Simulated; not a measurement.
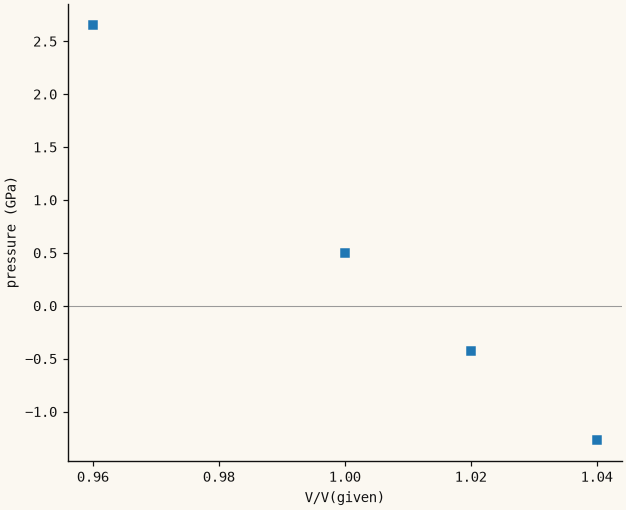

Plotted: pressure against V/V(given) for LaZn, space group Pm-3m (No. 221).

The given structure:
```xyz
2
Lattice="3.7500 0.0000 0.0000 0.0000 3.7500 0.0000 0.0000 0.0000 3.7500" Properties=species:S:1:pos:R:3 pbc="T T T"
La    1.8750    1.8750    1.8750
Zn    0.0000    0.0000    0.0000
```

Computed with an electronic-structure code: periodic Kohn-Sham DFT of a crystal at fixed atoms, scaled to the stated factor times the given cell; pressure positive in compression. Level: PBE.

```
       setting            value
        method  frozen-core PAW
    relativity           scalar
        k mesh         11×11×11
   occupations      Fermi–Dirac
smearing width          0.05 eV
   wave cutoff           420 eV
       PAW set           soft_2
```

V(given) is 26.37 Å³/atom.

The point at V/V(given) 0.98 is left out of the plot. What does the calculation give there?

```json
{"V/V(given)": "0.98", "pressure (GPa)": "1.526"}
```

Caveats: no spin-orbit coupling on heavy atoms.

Run times: 5 timed runs behind this (inputs of 2 atoms) took 4.2 to 14 s of wall time each (median 4.3 s), on one thread (processor not recorded). The program was a development build.
